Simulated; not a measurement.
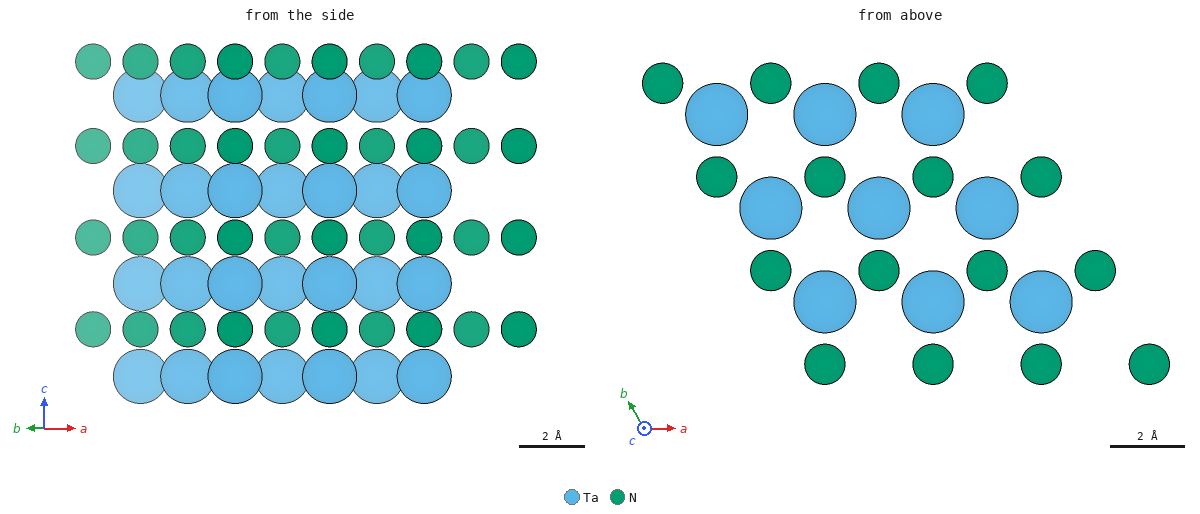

A spheres-only picture of a periodic slab, seen from the side and from above. The surface normal points up in side views; the vacuum is left out. 3×3 cells are drawn in the plane, with atoms at the edges repeated.

The cell holds 4 Ta, 4 N. The slab was cut from bulk TaN (P-6m2).

> Which atoms form the outer planes?

The top face ends in N, the bottom face in Ta. The faces differ, so the slab can carry a dipole.

> Estimate the thickness.

About 10 Å from the lowest to the highest atom.

> What is the stacking of atomic planes, top to bottom?

Eight planes: N / Ta / N / Ta / N / Ta / N / Ta.

> Along which plane was the crystal cut?

(0 0 1).

Electronic-structure method: DFT PBE, scalar-relativistic, plane waves, PAW. Parameters: 420 eV cutoff, k-mesh 12×12×1, Gaussian smearing of 0.1 eV, no spin polarisation.

> What work functions does the calculation give?

6.34 eV at the top and 5.08 eV at the bottom.

It derives from a structure based on an entry of the Crystallography Open Database, from which, or from its relaxed cell, a slab was cut. The atoms were relaxed in a fixed cell with DFT PBE, scalar-relativistic, plane waves, PAW.

The PBE relaxation behind this (8 atoms in its input) took 1.7 min (wall time) on one thread of virtual AMD Turin (Zen 5), with a peak memory of 0.47 GiB. Launch command: `dft run input.yaml --threads 1 --pin off --max-ram 2560MiB --backend cpu --events-out ev --progress --plain --runs-dir out`. The host was shared with other jobs. The program was a development build.
